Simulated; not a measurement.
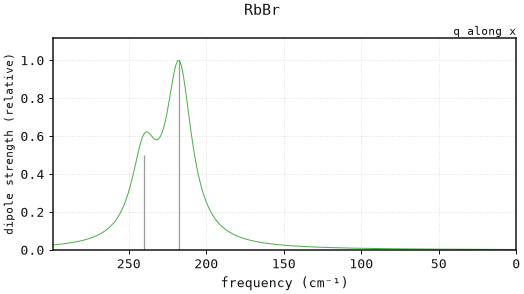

The figure shows the polar optical modes, transverse and longitudinal, approaching the zone centre along x for RbBr, space group Pm-3m (No. 221). Lines are broadened by Lorentzians of 20 cm⁻¹ full width; the spectrum is scaled to its strongest line.

Starting cell:
```xyz
2
Lattice="3.4318 0.0000 0.0000 0.0000 3.4318 0.0000 0.0000 0.0000 3.4318" Properties=species:S:1:pos:R:3 pbc="T T T"
Rb    0.0000    0.0000    0.0000
Br    1.7159    1.7159    1.7159
```

Calculation: optical phonons of an insulator on the approach to the zone centre along x, y and z with the field of polar modes, imaginary frequencies are negative; plane waves with PAW datasets. Level: PBEsol, no spin polarisation.

| setting | value |
| --- | --- |
| wave cutoff | 420 eV |
| k mesh | 6×6×6 |
| occupations | fixed |
| pressure | 32 GPa |

> Which of the stronger lines are transverse and which longitudinal?

The transverse (TO, twofold) lines lie at 217.6 and the longitudinal (LO) ones at 240.0 cm⁻¹, the same along x, y and z by the cubic symmetry.

Note: response not fully shown to be converged on the k mesh.

The PBEsol phonon run behind this needed 12 s (wall time) on one thread (processor not recorded). The program was a development build.
